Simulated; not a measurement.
# Band-structure calculation, with input and output: F (part 2 of 2)

F (C2/m, 4 atoms in the cell); DFT, r2SCAN0, plane waves, PAW, no spin polarisation; cutoff 500 eV, 6×6×4 k-mesh, fixed occupations. The structure derives from a Materials Project entry. The geometry comes from this level: r2scan-rvv10.

Geometry of the input (Å; fractional positions):
```
2.5993  -1.4921  -0.0047
2.5993  1.4921  -0.0047
-2.0735  0.0000  6.7859
F  0.5055  0.5055  0.4027
F  0.0850  0.0850  0.0970
F  0.4945  0.4945  0.5973
F  0.9150  0.9150  0.9030
```

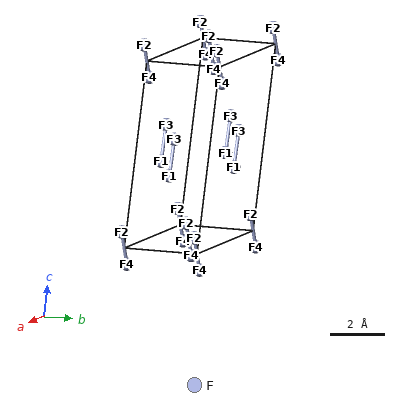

The structure (ball-and-stick view of the cell 2 times as large as that of the calculation, set on its symmetry axes, seen slightly off an axis; atoms are numbered from 1 in the order of the input).

### File bands.tsv
```
# k_distance	band_0	band_1	band_2	band_3	band_4	band_5	band_6	band_7	band_8	band_9	band_10	band_11	band_12	band_13	band_14	band_15	band_16	band_17	band_18
# fermi_ev = -5.041739
# lock_threshold_ev = 1e-6
# [0, 0, 0] at k_distance = 0.000000
# [-0.3401663309, 0.3401663309, 0] at k_distance = 1.432445
# [-0.6598336691, -0.3401663309, 0] at k_distance = 2.907419
# [-0.5, -0.5, 0] at k_distance = 3.580480
# [-0.5, -0.5, 0.5] at k_distance = 4.043696
# [-0.6792524784, -0.3207475216, 0.5] at k_distance = 4.798530
# [-0.3207475216, 0.3207475216, 0.5] at k_distance = 6.196353
# [0, 0, 0.5] at k_distance = 7.547025
# [-0.5, 0, 0.5] at k_distance = 8.775035
# levels_relative_to = fermi_ev
# free_energy_ev = -3225.397817
# largest_residual_norms_ev = 3.087e-4 3.103e-4 3.340e-4 2.890e-4 5.852e-4 6.301e-4 1.237e-3 9.036e-4 2.019e-3 1.620e-3 1.505e-3 1.644e-3 1.702e-3 1.680e-3 8.544e-4 7.960e-4 1.292e-3 2.049e-3 1.613e-3
0.000000	-27.601339	-27.411737	-20.853229	-20.317610	-6.249126	-4.995282	-3.616646	-3.614518	-3.541946	-3.512479	-0.420482	-0.237950	-0.195236	-0.057857	7.248146	8.910330	13.744407	16.038564	17.680891
1.432445	-27.310293	-27.248045	-20.503258	-20.413459	-5.697007	-5.496546	-4.614211	-4.560783	-4.484969	-4.323971	-0.794418	-0.612237	-0.443660	-0.414781	8.150000	8.333168	19.334405	19.821556	21.023706
2.907419	-27.310293	-27.248045	-20.503258	-20.413459	-5.697007	-5.496546	-4.614211	-4.560783	-4.484969	-4.323971	-0.794418	-0.612237	-0.443660	-0.414781	8.150000	8.333168	19.334405	19.821556	21.023706
3.580480	-27.321913	-27.266190	-20.522430	-20.481257	-5.677533	-5.580585	-5.004494	-4.835598	-4.027110	-3.739226	-0.776011	-0.523944	-0.417006	0.000000	8.087263	8.261483	18.620728	19.424181	19.527565
4.043696	-27.321331	-27.266831	-20.512419	-20.490834	-5.800193	-5.785705	-4.693388	-4.690411	-3.907033	-3.874400	-0.769524	-0.711818	-0.213826	-0.188703	8.200023	8.211581	18.667277	18.961676	20.679528
4.798530	-27.308439	-27.254349	-20.465763	-20.441595	-5.643206	-5.606757	-4.700680	-4.559013	-4.328156	-4.259954	-0.880922	-0.669259	-0.536633	-0.301296	8.237741	8.274478	19.449614	19.597200	21.348462
6.196353	-27.308439	-27.254349	-20.465763	-20.441595	-5.643206	-5.606757	-4.700680	-4.559013	-4.328156	-4.259954	-0.880922	-0.669259	-0.536633	-0.301296	8.237741	8.274478	19.449614	19.597200	21.348462
7.547025	-27.534523	-27.483258	-20.601465	-20.573511	-5.674162	-5.650030	-3.582984	-3.557567	-3.545752	-3.530625	-0.358397	-0.334294	-0.134923	-0.116512	8.025337	8.053599	14.722789	14.748643	19.831354
8.775035	-27.359009	-27.262174	-20.573679	-20.337914	-5.809287	-5.286953	-5.092575	-4.796697	-3.931858	-3.698655	-1.033914	-0.647145	-0.482623	-0.179824	7.929855	8.557292	19.064963	19.139682	19.784341
```

### File rho_z.tsv
```
# z_ang	rho[e/angstrom^3]
# format = dft-planar-average/11
# lattice	2.599345334	-1.492084344	-0.004700190
# lattice	2.599345334	1.492084344	-0.004700190
# lattice	-2.073487422	0.000000000	6.785893633
# sites	4
# site	9	1.793152141	0.000000000	2.727649623
# site	9	0.240536582	0.000000000	0.657719472
# site	9	1.332051106	0.000000000	4.048843630
# site	9	2.884666665	0.000000000	6.118773780
0.000000	2.920949e-1
0.131400	3.361217e-1
0.262800	4.720873e-1
0.394201	6.988409e-1
0.525601	9.825126e-1
0.657001	1.185198e0
0.788401	1.139150e0
0.919801	8.791027e-1
1.051202	5.813729e-1
1.182602	3.471433e-1
1.314002	1.947741e-1
1.445402	1.096054e-1
1.576803	6.601323e-2
1.708203	4.799887e-2
1.839603	4.810801e-2
1.971003	6.640221e-2
2.102403	1.104429e-1
2.233804	1.964180e-1
2.365204	3.499627e-1
2.496604	5.854405e-1
2.628004	8.841896e-1
2.759404	1.143156e0
2.890805	1.184766e0
3.022205	9.778399e-1
3.153605	6.932088e-1
3.285005	4.674126e-1
3.416406	3.325403e-1
3.547806	2.889923e-1
3.679206	3.325403e-1
3.810606	4.674126e-1
3.942006	6.932088e-1
4.073407	9.778399e-1
4.204807	1.184766e0
4.336207	1.143156e0
4.467607	8.841896e-1
4.599007	5.854405e-1
4.730408	3.499627e-1
4.861808	1.964180e-1
4.993208	1.104429e-1
5.124608	6.640221e-2
5.256009	4.810801e-2
5.387409	4.799887e-2
5.518809	6.601323e-2
5.650209	1.096054e-1
5.781609	1.947741e-1
5.913010	3.471433e-1
6.044410	5.813729e-1
6.175810	8.791027e-1
6.307210	1.139150e0
6.438610	1.185198e0
6.570011	9.825126e-1
6.701411	6.988409e-1
6.832811	4.720873e-1
6.964211	3.361217e-1
```

### File v_z.tsv
```
# z_ang	v_es[eV]	v_tot[eV]
# format = dft-planar-average/11
# xc	r2scan0
# density_cutoff_ev	2000
# datasets	F=:simpson_from_first_knot:soft:fock:shift=0
# lattice	2.599345334	-1.492084344	-0.004700190
# lattice	2.599345334	1.492084344	-0.004700190
# lattice	-2.073487422	0.000000000	6.785893633
# sites	4
# site	9	1.793152141	0.000000000	2.727649623
# site	9	0.240536582	0.000000000	0.657719472
# site	9	1.332051106	0.000000000	4.048843630
# site	9	2.884666665	0.000000000	6.118773780
0.000000	3.085724e0	-3.387668e0
0.131400	2.128825e0	-4.644591e0
0.262800	4.769859e-1	-6.873257e0
0.394201	-8.171260e-1	-8.723702e0
0.525601	-1.526573e0	-9.863996e0
0.657001	-1.595710e0	-1.012381e1
0.788401	-1.263449e0	-9.749934e0
0.919801	-5.038346e-1	-8.655806e0
1.051202	8.090963e-1	-6.697126e0
1.182602	2.516354e0	-4.160971e0
1.314002	4.352184e0	-1.427033e0
1.445402	5.560128e0	6.657596e-1
1.576803	5.836872e0	1.563860e0
1.708203	5.934258e0	1.905013e0
1.839603	5.931444e0	1.910365e0
1.971003	5.831978e0	1.566535e0
2.102403	5.543754e0	6.485813e-1
2.233804	4.317525e0	-1.470983e0
2.365204	2.478272e0	-4.218863e0
2.496604	7.754863e-1	-6.746310e0
2.628004	-5.285200e-1	-8.689060e0
2.759404	-1.279659e0	-9.768190e0
2.890805	-1.609107e0	-1.013115e1
3.022205	-1.537552e0	-9.861425e0
3.153605	-8.220409e-1	-8.705520e0
3.285005	4.765023e-1	-6.844065e0
3.416406	2.131395e0	-4.611718e0
3.547806	3.093734e0	-3.350544e0
3.679206	2.131395e0	-4.611718e0
3.810606	4.765023e-1	-6.844065e0
3.942006	-8.220409e-1	-8.705520e0
4.073407	-1.537552e0	-9.861425e0
4.204807	-1.609107e0	-1.013115e1
4.336207	-1.279659e0	-9.768190e0
4.467607	-5.285200e-1	-8.689060e0
4.599007	7.754863e-1	-6.746310e0
4.730408	2.478272e0	-4.218863e0
4.861808	4.317525e0	-1.470983e0
4.993208	5.543754e0	6.485813e-1
5.124608	5.831978e0	1.566535e0
5.256009	5.931444e0	1.910365e0
5.387409	5.934258e0	1.905013e0
5.518809	5.836872e0	1.563860e0
5.650209	5.560128e0	6.657596e-1
5.781609	4.352184e0	-1.427033e0
5.913010	2.516354e0	-4.160971e0
6.044410	8.090963e-1	-6.697126e0
6.175810	-5.038346e-1	-8.655806e0
6.307210	-1.263449e0	-9.749934e0
6.438610	-1.595710e0	-1.012381e1
6.570011	-1.526573e0	-9.863996e0
6.701411	-8.171260e-1	-8.723702e0
6.832811	4.769859e-1	-6.873257e0
6.964211	2.128825e0	-4.644591e0
```

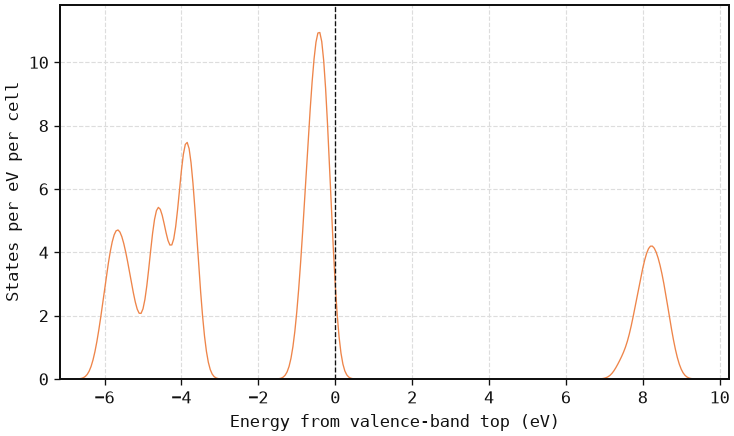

Density of states (the curve is built from the levels of the k mesh with Gaussians 0.4 eV wide, which also blur the band edges), with energies from the valence-band top. There is a gap of 7.25 eV on the k-point mesh. Small ripples come from the finite k-point mesh.

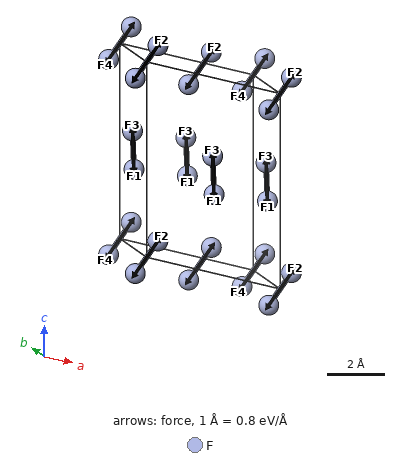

Forces on the atoms as black arrows (ball-and-stick view of the cell 2 times as large as that of the calculation, set on its symmetry axes, seen slightly off an axis; atoms are numbered from 1 in the order of the input). The largest act on F2, F4 (1.31 eV/Å); F1, F3 (1.28 eV/Å). The geometry is not a stationary point of this energy.

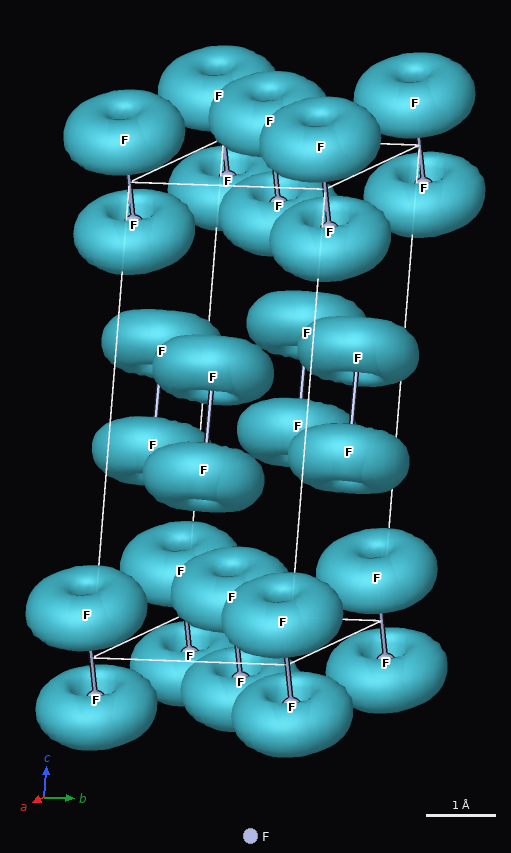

Isosurface of the ELF at 0.75 (cyan), seen slightly off an axis. Only the valence region is drawn (cores and ρ < 0.01 e/Å³ removed). Sticks mark near contacts. The outline is the cell set on symmetry axes. Profiles from the grid: F–F (1.40 Å): the ELF peaks at about 0.65 between the atoms. The plotted fields are those of the smooth pseudo-waves, so they aren't physical inside the PAW spheres.

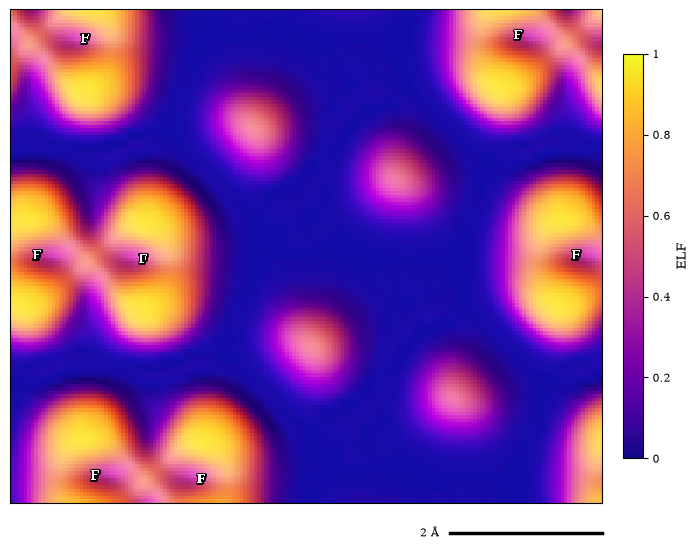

Electron localisation function on the (110) plane of the conventional cell. The section cuts through F sites. F–F (1.40 Å): the ELF peaks at about 0.65 between the atoms.

The r2SCAN0 single point behind this (4 atoms in its input) took 91 s (wall time) on 2 threads of Arm Neoverse V1, with a peak memory of 1.6 GiB. Launch command: `dft run input.yaml --threads 2 --pin off --max-ram 2211MiB --backend cpu --events-out ev --progress --plain --runs-dir out`. The host was shared, and the program was a development build.
